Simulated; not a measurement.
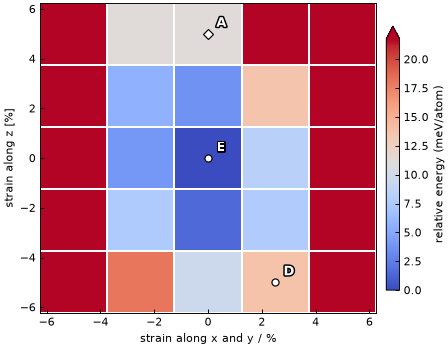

Na₃ClO (Pm-3m, No. 221; 5 atoms in the cell). The cell is strained homogeneously, by one strain along x and y and another along z, with fractional coordinates fixed (x, y and z along the cube axes). The first coordinate is: strain along x and y; the second: strain along z. The scan uses a 5 × 5 grid. Points are written as (first, second). Energies: meV/atom, counted from the lowest grid point. The reference cell is the one listed in the database, not relaxed at this level. Computed with DFT PBEsol, scalar-relativistic, plane waves, PAW. Settings: cutoff 420 eV, k-mesh 6×6×6, gaussian smearing 0.05 eV, no spin polarisation.

The picture shows one coloured cell a grid point, one colour for all values above the top of the scale, lettered points.

Is A the lowest point of the computed grid?

Answer. No. A lies 11.2 meV/atom above the lowest grid point, which is at (0.0 %, 0.0 %).

Rank the lettered points by energy, lowest first.

Answer. E (0.0 meV/atom), A (11.2 meV/atom), D (13.8 meV/atom).
